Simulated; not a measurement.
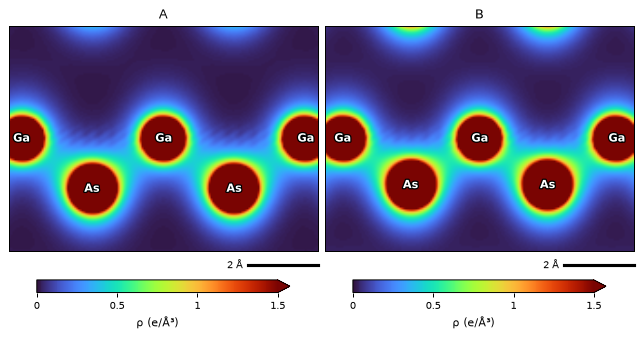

GaAs. The valence electron density of two cells that differ in size and shape, on the (011̄) plane of each (indices in the axes of the calculation cell), at one length scale and on one colour scale: A has 24.3 Å³ an atom and B 20.9.

Computed with DFT PBE, scalar-relativistic, plane waves, PAW.

In a PAW calculation such maps are meaningful between the atoms, not at the nuclei.

What changes from the larger cell to the smaller?

Answer. From the larger cell to the smaller, the shortest Ga–As contact goes from 2.51 to 2.39 Å, and the density at its midpoint from 0.45 to 0.55 e/Å³; the pressure goes from −1.4 to 10 GPa; the Kohn–Sham gap goes from metallic to 0.89 eV.

Of two timed runs behind this (PBE single point; inputs of 2 atoms), the shorter took 5.5 s of wall time and the longer 11 s, on one thread of Arm Neoverse V1. The hosts were shared, so the times are rough. The program was a development build.
